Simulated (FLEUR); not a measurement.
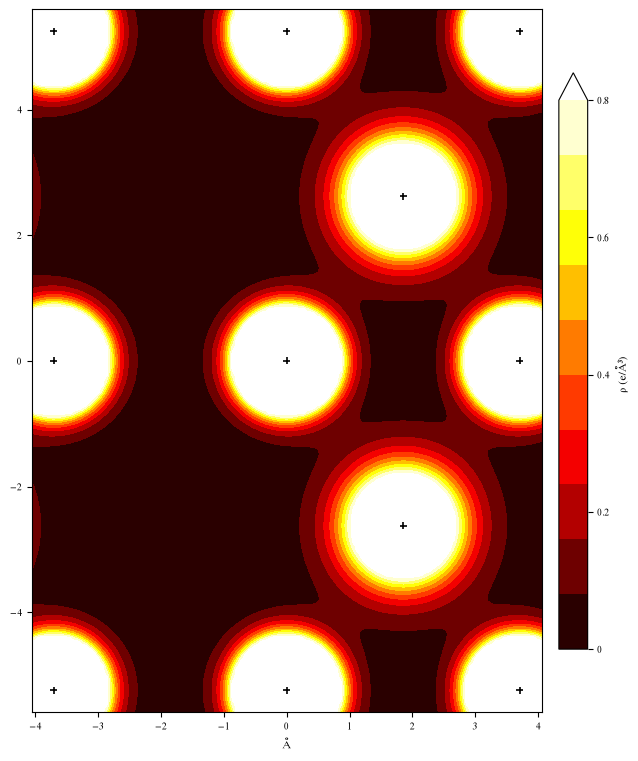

The total electron density on a plane through atoms (crosses mark nuclei in the plane).

The calculation used FLEUR MaX-R8.1 (later development tree), Kohn-Sham DFT of a periodic cell, PBEsol, all-electron.

Candidates:
A. Be$_{2}$C, a = 4.33 Å, b = 4.33 Å, c = 4.33 Å, α = 90.00°, β = 90.00°, γ = 90.00°. Space group Fm-3m.
B. K$_{2}$S, a = 7.41 Å, b = 7.41 Å, c = 7.41 Å, α = 90.00°, β = 90.00°, γ = 90.00°. Space group Fm-3m; a structure from a database of computed crystals, not necessarily the ambient phase.
C. HfO$_{2}$, a = 5.12 Å, b = 5.12 Å, c = 5.12 Å, α = 90.00°, β = 90.00°, γ = 90.00°. Space group Fm-3m.

> Which candidate gave the map?

Candidate B: K$_{2}$S on the (011) plane of the conventional cell, which holds K and S. K–S (3.21 Å): ρ is about 0.11 e/Å³ halfway.

Time and hardware: 3 timed runs behind this (PBEsol single point; inputs of 3 atoms) took 7 to 32 s of wall time each, on 4 MPI ranks of Arm Neoverse V1 or Intel Xeon 6975P-C (Granite Rapids). The hosts were shared with other jobs.
